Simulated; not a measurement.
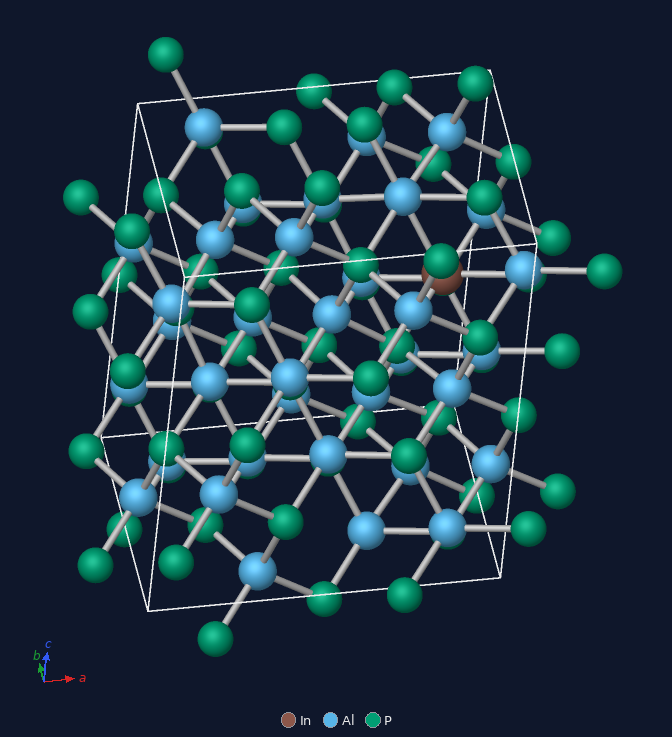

Structure drawing (ball-and-stick), viewed from a general direction. The parallelepiped is the simulation cell. A few atoms beyond the faces are included.

- It has the composition Al23InP24.
- It is rhombohedral (trigonal R), space group R3 (No. 146).
- Atoms per cell: 48 (23 Al, 1 In, 24 P).
- Each In atom has four P in a tetrahedral arrangement around it. The neighbours of Al are four P in a tetrahedral arrangement.
- The numbers of neighbours within bonding distance are P 4.
- The bonds build a three-dimensional framework.

Source of the structure: a structure listed in the Materials Project, repeated into a supercell with a point defect put in. The atoms were relaxed in a fixed cell with DFT PBE, scalar-relativistic, plane waves, PAW.

Run time: a run of the PBE relaxation behind this (48 atoms in its input) took 2 min on 4 threads of Arm Neoverse V1, with a peak memory of 3 GiB. The host was shared, and the program was a development build.
